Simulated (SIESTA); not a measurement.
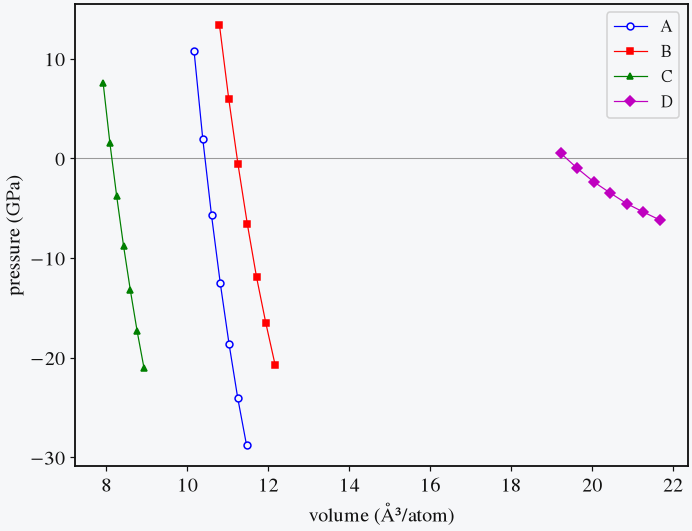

The plot gives the computed pressure against volume, with one curve for each compound, for AgCl, AlN, HfN and TaN (all in space group Fm-3m (No. 225)). The labels are replaced by letters.

Method: DFT in numerical atomic orbitals with pseudopotentials, no spin polarisation; energies at scaled volumes of the given cell, shape and fractions fixed, counted from the fit's minimum, third-order Birch-Murnaghan fit (SIESTA 5.4.2). Level: LDA.

- occupations: Fermi–Dirac
- smearing width: 0.05 eV
- potentials: PseudoDojo 0.4 standard, converted to PSML, two zetas on semicore shells

Q: Which letter stands for which compound?

A: A: TaN; B: HfN; C: AlN; D: AgCl.

Keep in mind: mulliken charges mean little with such far-reaching orbitals; short basis over semicore shells (TaN, HfN, AgCl).

Cost: 4 timed runs behind this (LDA equation of state; inputs of 2 atoms) needed 2.4 to 9.4 min of wall time each, on one thread of various Arm Neoverse and Intel Xeon processors. The hosts were shared with other jobs, which can slow a run.
